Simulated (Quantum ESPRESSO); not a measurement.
**Energy of Ga along an even scaling of the cell**

System: Ga (C2/c, 2 atoms in the cell).
Method: Kohn-Sham DFT of a periodic cell, LDA, GBRV 1.5 LDA, no spin polarisation (Quantum ESPRESSO 7.5).

The 7 runs differ only in the geometry, by an even scaling of the cell at fixed fractional positions. The structure derives from an entry of the Crystallography Open Database.

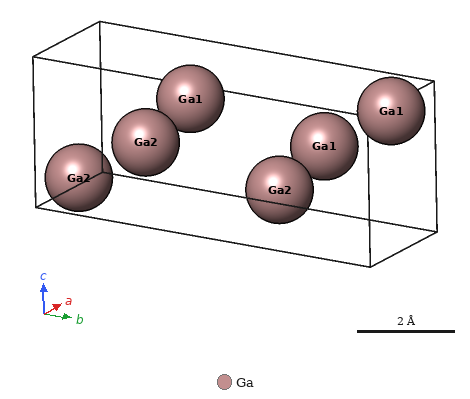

Figure 1. The structure of run 4 (spheres-only view of the cell 2 times as large as that of the calculation, set on its symmetry axes, seen at an oblique angle; atoms are numbered from 1 in the order of the input).

### Input of run 4
```
&CONTROL
  calculation = 'scf'
  prefix = 'pwscf'
  outdir = './tmp'
  pseudo_dir = './pseudo'
  tprnfor = .true.
  tstress = .true.
  disk_io = 'nowf'
/
&SYSTEM
  ibrav = 0
  nat = 2
  ntyp = 1
  ecutwfc = 56
  ecutrho = 448
  nbnd = 27
  occupations = 'smearing'
  smearing = 'fd'
  degauss = 0.00367493
/
&ELECTRONS
  conv_thr = 4d-10
  electron_maxstep = 120
  mixing_beta = 0.5
/
ATOMIC_SPECIES
Ga    69.7230 ga_lda_v1.4.uspp.F.UPF
CELL_PARAMETERS angstrom
   1.3830000000   -4.0265000000    0.0000000000
   1.3830000000    4.0265000000    0.0000000000
  -0.1174474948    0.0000000000    3.3299294416
ATOMIC_POSITIONS crystal
Ga     0.1310000000    0.8690000000    0.7500000000
Ga     0.8690000000    0.1310000000    0.2500000000
K_POINTS automatic
8 8 7 0 0 0
```

Command:
```bash
OMP_NUM_THREADS=1 mpirun -n 2 pw.x -nk 2 -in pw.in > pw.out
```

Lattice vectors (Å) and fractional positions of run 4:
```
   1.383000   -4.026500    0.000000
   1.383000    4.026500    0.000000
  -0.117447    0.000000    3.329929
Ga  0.131000  0.869000  0.750000
Ga  0.869000  0.131000  0.250000
```

Run 3 differs from it as follows:
```diff
-   1.3830000000   -4.0265000000    0.0000000000
-   1.3830000000    4.0265000000    0.0000000000
-  -0.1174474948    0.0000000000    3.3299294416
+   1.3737178411   -3.9994756958    0.0000000000
+   1.3737178411    3.9994756958    0.0000000000
+  -0.1166592328    0.0000000000    3.3075802485
```

### Results, with one run withheld

```csv
run,volume per atom (Å³),"free energy per atom, from the lowest run given (meV)",pressure (GPa)
1,17.431,0.00,−0.21
2,17.801,1.67,−1.42
3,18.172,?,?
4,18.543,12.66,−3.47
5,18.914,21.41,−4.34
6,19.285,31.98,−5.02
7,19.656,44.21,−5.70
```

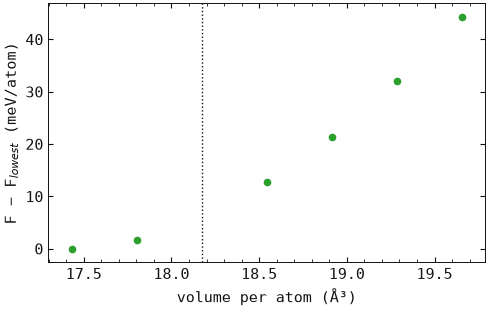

Figure 2. Free energy per atom of the runs given; the dotted line marks run 3.

Estimate the energy of run 3 from the others.

A cubic polynomial in V^(−2/3) (the Birch–Murnaghan form), fitted to the 6 runs given, misses them by at most 0.01 meV per atom. With x = V^(−2/3) − 0.14257 Å⁻², it reads F = 13.361 − 4178.4 x + 3.2163e+05 x² + 7.4527e+05 x³ (meV per atom). At run 3 it gives 5.99 meV per atom, and the run itself gives 5.99. The slope of the fit gives a pressure −dF/dV of −2.39 GPa there, and the run prints −2.54 GPa. The two needn't agree exactly: the fit is approximate, and the printed stress carries an error of its own. The fit has no minimum inside this range.

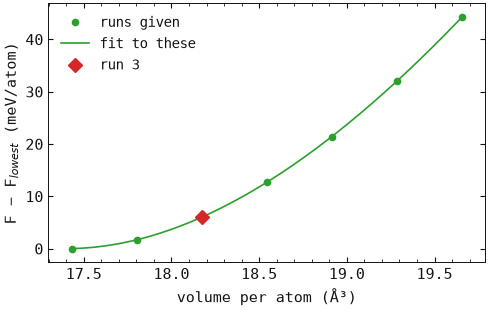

Figure 3. The fit and the withheld run.

### Some lines of the output (run 3)
```
[...]
     total energy              =    -820.81634590 Ry
     total energy              =    -829.71653430 Ry
     total energy              =    -829.81067822 Ry
     total energy              =    -829.94491740 Ry
     total energy              =    -829.94548548 Ry
     total energy              =    -829.94590435 Ry
     total energy              =    -829.94593976 Ry
     total energy              =    -829.94594298 Ry
     total energy              =    -829.94594303 Ry
     the Fermi energy is    11.3896 ev
!    total energy              =    -829.94594303 Ry
     The total energy is F=E-TS. E is the sum of the following terms:
     Computing stress (Cartesian axis) and pressure
          total   stress  (Ry/bohr**3)                   (kbar)     P=      -25.43
```

Timing: 7 timed runs behind this (LDA single point; inputs of 2 atoms) needed 22 to 27 s of wall time each (median 23 s), on 2 MPI ranks of AMD EPYC 9R45 (Zen 5). The hosts were shared, so the times are rough.
